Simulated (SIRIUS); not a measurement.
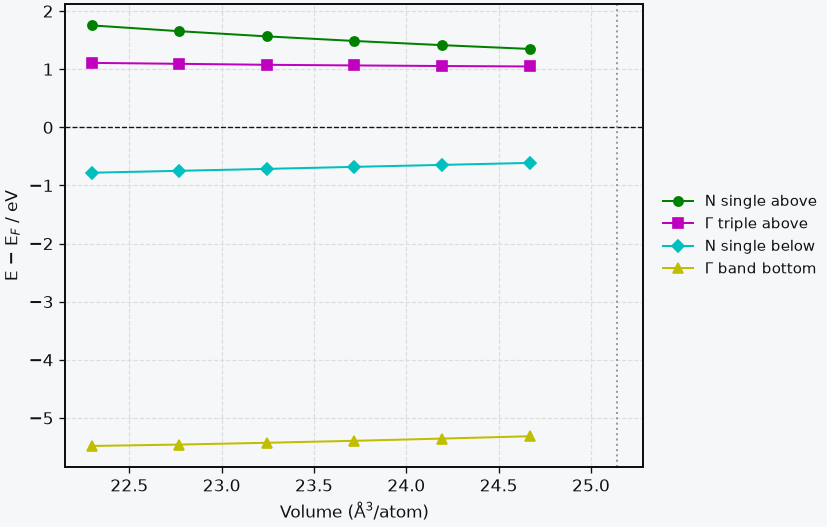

Levels at named k points against volume, from the Fermi level of each run. Each is named by its point, its degeneracy (spin aside) and its side of the Fermi level at the middle volume, where it is the nearest level on that side; the band bottom is the lowest valence level above the core-like shells. One run is left out (dotted line).

System: bcc Zr, space group Im-3m (No. 229), 1 atom in the primitive cell. The cell is scaled at fixed shape and fractional positions; at the middle volume, cubic a = 3.620 Å. Computed with SIRIUS 7.12.0: PBEsol, all-electron FP-LAPW, no spin polarisation, no spin-orbit coupling, 10×10×10 k mesh, Fermi-Dirac smearing of 0.05 eV.

```
       volume  N single above (eV)  Γ triple above (eV)  N single below (eV)  Γ band bottom (eV)
22.30 Å³/atom                 1.75                 1.11                −0.78               −5.48
22.77 Å³/atom                 1.65                 1.09                −0.75               −5.46
23.24 Å³/atom                 1.56                 1.08                −0.71               −5.43
23.72 Å³/atom                 1.49                 1.06                −0.68               −5.39
24.19 Å³/atom                 1.41                 1.05                −0.65               −5.36
24.67 Å³/atom                 1.35                 1.05                −0.61               −5.32
```

Estimate the levels at 25.14 Å³/atom.

Fits against the logarithm of the volume give +1.29 eV for N single above, +1.03 eV for Γ triple above, −0.58 eV for N single below and −5.29 eV for Γ band bottom. The run gives +1.29, +1.04, −0.58 and −5.27 eV; the largest miss is 0.02 eV.

How does the occupied bandwidth scale with volume?

The Fermi level lies 5.48 eV above the band bottom at the smallest volume and 5.27 eV at the largest, a power law of about V^−0.32.

This isn't the form of Zr at room conditions, which is hcp. With so many states at the Fermi level a magnetic or distorted state may lie lower. The Fermi level is that of this mesh and smearing.

Wall times: PBEsol equation of state (6 runs), 23 to 24 s each; PBEsol single point, 24 s. They ran on one thread of Intel Xeon Platinum 8259CL (Skylake/Cascade Lake). This isn't a like-for-like benchmark. The hosts were shared with other jobs, which can slow a run.
